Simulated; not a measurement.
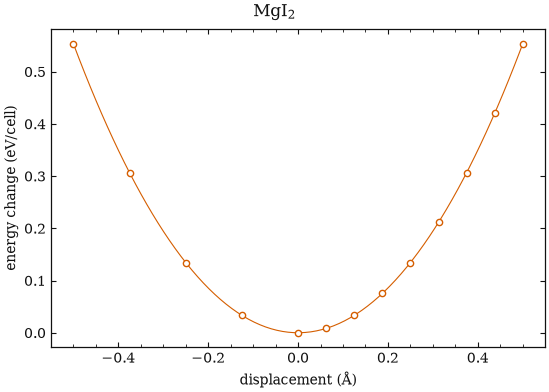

The figure shows the energy change against displacement for MgI₂, space group P-3m1 (No. 164).

Structure:
```
CELL_PARAMETERS angstrom
4.15370 0.00000 0.00000
-2.07685 3.59721 0.00000
0.00000 0.00000 6.86200
ATOMIC_POSITIONS crystal
Mg 0.00000 0.00000 0.00000
I 0.33333 0.66667 0.75763
I 0.66667 0.33333 0.24237
```

Method: all atoms of one element of a crystal moved along a line, all else fixed, by plane-wave density functional theory with PAW datasets, free energies less that of the undisturbed cell; scalar-relativistic. Level: LDA, no spin polarisation.

- wave cutoff: 420 eV
- k mesh: 6×6×4
- occupations: Gaussian
- smearing width: 0.05 eV
- k shift: (0, 0, 0) (mesh steps)
- start: as given
- moved element: I
- direction: (−0.5065, −0.2924, 0.8112) (Cartesian unit vector)

The points at displacement −0.375, −0.125, 0.25 and 0.5 follow from computed ones by symmetry.

Question: Is the given structure stable along this path?

Answer: Yes: the energy rises on both sides of the starting structure, which is therefore a minimum along this path.

Question: What does the calculation give for the harmonic force constant k (E = k x²/2 near the start)?

Answer: 4.26 eV/Å².

Keep in mind: reference crystal is not relaxed.

The computed values:

```
displacement (Å)  energy change (eV/cell)
         -0.5000                   0.5535
         -0.3750                   0.3065
         -0.2500                   0.1345
         -0.1250                   0.0333
          0.0000                   0.0000
          0.0625                   0.0083
          0.1250                   0.0333
          0.1875                   0.0753
          0.2500                   0.1345
          0.3125                   0.2114
          0.3750                   0.3065
          0.4375                   0.4204
          0.5000                   0.5535
```

Cost: 9 of the runs behind this (LDA single point; inputs of 3 atoms) took 6.5 to 19 s of wall time each (median 18 s), on one thread (processor not recorded). The program was a development build.
